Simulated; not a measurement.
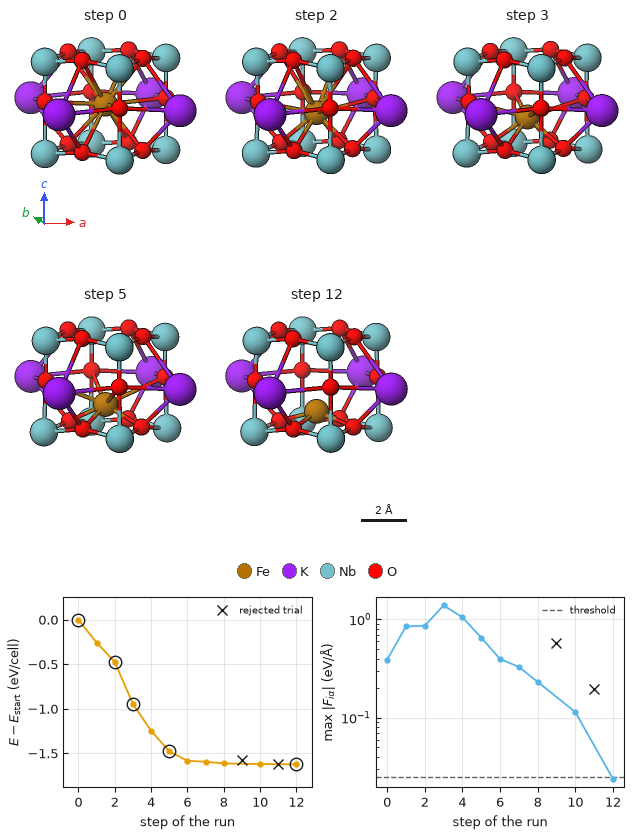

Frames of a relaxation of a defect cell of composition K$_{7}$Nb$_{8}$FeO$_{24}$, marked on the history of the run. The picture is a ball-and-stick view of the atoms within 4.2 Å of the atom that moves most (axes of the conventional cell (2 times the calculation's cell) (origin shifted)), seen slightly off an axis. Lengths and directions refer to the drawn axes.

Case: Fe on a K site (b), charge +0, atoms relaxed at the host's cell.

Theory: DFT PBE, scalar-relativistic, plane waves, PAW.

The input:
```yaml
crystal:
  lattice:
    - [0.0, 0.0, -8.4411725844]
    - [7.986165282, 0.0, -4.2205862922]
    - [0.0, -7.986165282, -4.2205862922]
  atoms:
    - { symbol: Fe, position: [0.496747866, 0.25, 0.25], spin: 4.0 }
    - { symbol: K, position: [0.996747866, 0.25, 0.25] }
    - { symbol: K, position: [0.246747866, 0.25, 0.75] }
    - { symbol: K, position: [0.746747866, 0.25, 0.75] }
    - { symbol: K, position: [0.246747866, 0.75, 0.25] }
    - { symbol: K, position: [0.746747866, 0.75, 0.25] }
    - { symbol: K, position: [0.496747866, 0.75, 0.75] }
    - { symbol: K, position: [0.996747866, 0.75, 0.75] }
    - { symbol: Nb, position: [0.4878540146, 0.5, 0.5] }
    - { symbol: Nb, position: [0.9878540146, 0.5, 0.5] }
    - { symbol: Nb, position: [0.2378540146, 0.5, 0.0] }
    - { symbol: Nb, position: [0.7378540146, 0.5, 0.0] }
    - { symbol: Nb, position: [0.2378540146, 0.0, 0.5] }
    - { symbol: Nb, position: [0.7378540146, 0.0, 0.5] }
    - { symbol: Nb, position: [0.4878540146, 0.0, 0.0] }
    - { symbol: Nb, position: [0.9878540146, 0.0, 0.0] }
    - { symbol: O, position: [0.1387004081, 0.25, 0.5] }
    - { symbol: O, position: [0.6387004081, 0.25, 0.5] }
    - { symbol: O, position: [0.8887004081, 0.25, 0.0] }
    - { symbol: O, position: [0.3887004081, 0.25, 0.0] }
    - { symbol: O, position: [0.8887004081, 0.75, 0.5] }
    - { symbol: O, position: [0.3887004081, 0.75, 0.5] }
    - { symbol: O, position: [0.1387004081, 0.75, 0.0] }
    - { symbol: O, position: [0.6387004081, 0.75, 0.0] }
    - { symbol: O, position: [0.1387004081, 0.5, 0.25] }
    - { symbol: O, position: [0.6387004081, 0.5, 0.25] }
    - { symbol: O, position: [0.8887004081, 0.5, 0.75] }
    - { symbol: O, position: [0.3887004081, 0.5, 0.75] }
    - { symbol: O, position: [0.8887004081, 0.0, 0.25] }
    - { symbol: O, position: [0.3887004081, 0.0, 0.25] }
    - { symbol: O, position: [0.1387004081, 0.0, 0.75] }
    - { symbol: O, position: [0.6387004081, 0.0, 0.75] }
    - { symbol: O, position: [0.5205968033, 0.0, 0.5] }
    - { symbol: O, position: [0.0205968033, 0.0, 0.5] }
    - { symbol: O, position: [0.2705968033, 0.0, 0.0] }
    - { symbol: O, position: [0.7705968033, 0.0, 0.0] }
    - { symbol: O, position: [0.2705968033, 0.5, 0.5] }
    - { symbol: O, position: [0.7705968033, 0.5, 0.5] }
    - { symbol: O, position: [0.5205968033, 0.5, 0.0] }
    - { symbol: O, position: [0.0205968033, 0.5, 0.0] }
  host:
    lattice:
      - [3.993082641, 0.0, 0.0]
      - [0.0, 3.993082641, 0.0]
      - [0.0, 0.0, 4.2205862922]
    atoms:
      - { symbol: K, position: [0.5, 0.5, 0.506504268] }
      - { symbol: Nb, position: [0.0, 0.0, 0.0242919707] }
      - { symbol: O, position: [0.5, 0.0, 0.9725991839] }
      - { symbol: O, position: [0.0, 0.5, 0.9725991839] }
      - { symbol: O, position: [0.0, 0.0, 0.4588063934] }
basis:
  ecutwfc: 420
  xc_grid: 2
kpoints:
  mp_grid: { grid: [2, 2, 2], shift: [0.0, 0.0, 0.0] }
hamiltonian:
  xc: pbe
scf:
  occupations: { method: gaussian, width: 0.01 }
output:
  forces: true
  stress: false
  eigenvalues: true
  populations: true
  charged_corrections: { defect_position: [0.49674787, 0.25, 0.25] }
  write_density: true
  write_potential: true
  elf: true
  volumetric_format: npy
magnetization:
  spin_polarized: true
relax:
  adjacent_minimum: "off"
  f_tol: 0.025
  max_steps: 45
```

Command:
```bash
dft run input.yaml --threads 4 --pin off --max-ram 6144MiB --backend cpu --events-out ev --progress --plain --runs-dir out
```

Describe the path.

After 10 accepted moves (12 points after the start) the energy has fallen by 1.622 eV per cell of the calculation. Largest force component: 0.39 eV/Å at the start, 0.024 eV/Å at the end. The line search rejected the trial steps at points 9, 11 of the run, counted from 0. Fe1 moves most: 1.29 Å along −c. Largest moves by element: Fe 1.29 Å, O 0.11 Å, K 0.11 Å, Nb 0.08 Å. The cell doesn't change. Some distances before and after: Fe1–O18 3.011 → 4.101 Å, Fe1–O17 2.803 → 2.055 Å, Fe1–O33 2.831 → 3.223 Å, Nb10–O17 2.008 → 2.066 Å. Cost: 8.4 min on 4 threads of Arm Neoverse V1, on a shared host, peak memory 2.4 GiB. From step 0 to 2: Fe1 moves most (0.39 Å), energy −0.472 eV per cell of the calculation. From step 2 to 3: Fe1 moves most (0.20 Å), energy −0.471 eV per cell of the calculation. From step 3 to 5: Fe1 moves most (0.39 Å), energy −0.532 eV per cell of the calculation. From step 5 to 12: Fe1 moves most (0.32 Å), energy −0.146 eV per cell of the calculation.

Limits of the set-up: the k-point mesh may be coarse for a cell with partly filled bands; the periodic images lie only 8.4 Å apart, so the values are limited by the cell's size.
